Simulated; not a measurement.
A series of calculations on Al$_{26}$SiP$_{27}$

Part 1: Relaxation

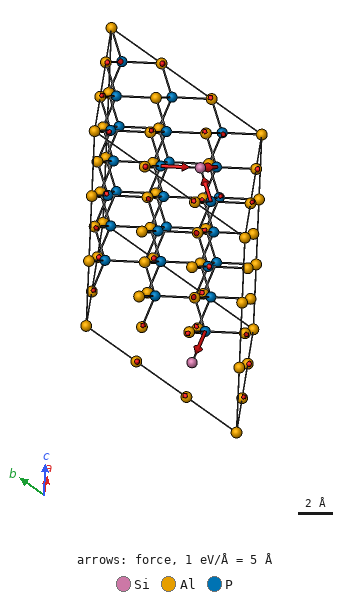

Starting geometry of a defect cell of composition Al₂₆SiP₂₇ (coarse preliminary run) with the computed forces as red arrows. A ball-and-stick model of the cell of the calculation, seen from a free direction.

Case: Si on a Al site (a), charge +0, atoms relaxed at the host's cell.

Theory: DFT PBE, scalar-relativistic, plane waves, PAW. Set-up: plane-wave cutoff 420 eV; k-point mesh 1 × 1 × 1; occupations gaussian; smearing width 0.01 eV; collinear spin; atoms relaxed in a fixed cell; force threshold 0.025 eV/Å; at most 45 steps.

Question: What follows when this structure is relaxed?

Answer: It isn't relaxed: the largest force vector, on P atoms, is 0.36 eV/Å. The atoms end up moving mostly along the starting forces (cosine between the two patterns 0.92). The largest moves, 0.049 Å, are those of P atoms. Largest moves by element: P 0.049 Å, Al 0.010 Å. Si stays in place. The lattice vectors keep their values. Among the contacts that change: P–Si 2.385 → 2.336 Å, Al–P 2.385 → 2.399 Å. Over 2 geometry steps the energy falls by 37.5 meV per cell of the calculation. The largest force component goes from 0.21 to 0.013 eV/Å.

Part 2: Relaxation

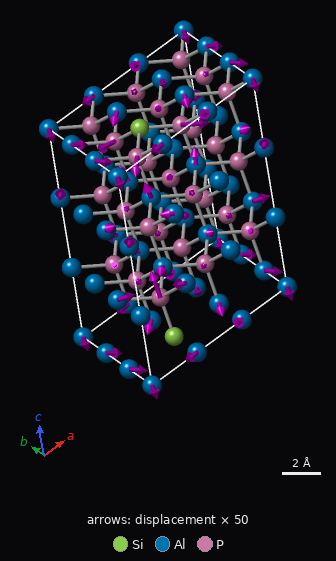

This is a relaxation of a defect cell of composition Al₂₆SiP₂₇ (cell charge −1) (coarse preliminary run). The starting structure is drawn; purple arrows show the displacements, magnified 50 times.

Style: ball-and-stick. Shown: the cell of the calculation, slightly off an axis.

Case: Si on a Al site (a), charge -1, atoms relaxed at the host's cell.

Level of theory: DFT PBE, scalar-relativistic, plane waves, PAW. Settings: plane-wave cutoff 420 eV; k-point mesh 1 × 1 × 1; occupations gaussian; smearing width 0.01 eV; no spin polarisation; atoms relaxed in a fixed cell; force threshold 0.025 eV/Å; at most 45 steps.

**Which element moves most?**

Phosphorus: up to 0.032 Å, against 0.021 Å for aluminium.

**What happened in the run?**

The largest moves, 0.032 Å, are those of P atoms. By element the largest moves are P 0.032 Å, Al 0.021 Å. Si stays in place. The lattice vectors keep their values. Among the contacts that change: P–Si 2.336 → 2.368 Å, Al–P 2.399 → 2.368 Å, Al–P 2.385 → 2.396 Å, Al–P 2.382 → 2.376 Å. Over 2 accepted moves (3 points after the start) the energy falls by 65.0 meV per cell of the calculation. The largest force component goes from 0.2 to 0.024 eV/Å. 1 step only repeated the SCF at the same geometry. Cost: 16 s on 4 threads of Intel(R) Xeon(R) Platinum 8488C (Sapphire Rapids), on a shared host, peak memory 1.1 GiB.

Limits of the set-up: the cell is charged, on a uniform background, and energies carry no finite-size correction.

Part 3: Defect

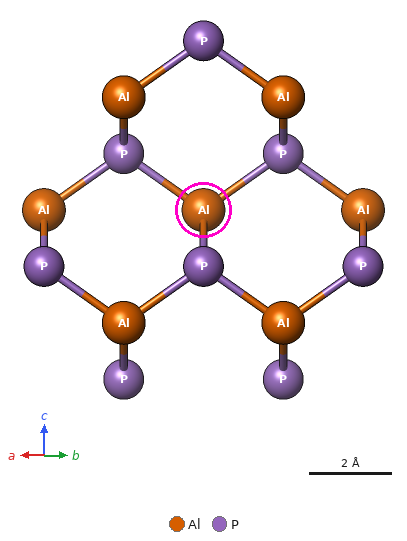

Perfect AlP. A ball-and-stick model of the atoms within 5.4 Å of one point, in a slice 4.2 Å thick across the line of sight, seen along [110].

These are results of DFT PBE, scalar-relativistic, plane waves, PAW, not measurements. Set-up: plane-wave cutoff 420 eV; k-point mesh 1 × 1 × 1; occupations gaussian; smearing width 0.01 eV; no spin polarisation. The cell is small and the k-mesh coarse, so the numbers are rough. A uniform background neutralises the charged cell. The axes drawn are those of the host's conventional cell.

An aluminium atom is replaced by silicon at the ringed place, in charge state −1. The supercell has 54 sites, and the atoms are relaxed at the host's cell.

> How do the neighbours respond?

In the host the Al atom has 4 P at 2.38 Å; the Si atom ends with 4 P at 2.37 Å.

The relaxed defect, seen from the same direction:

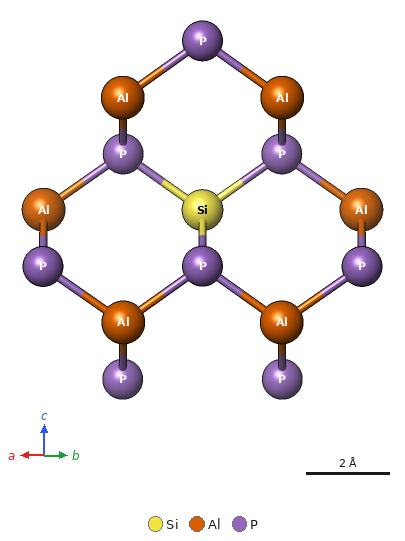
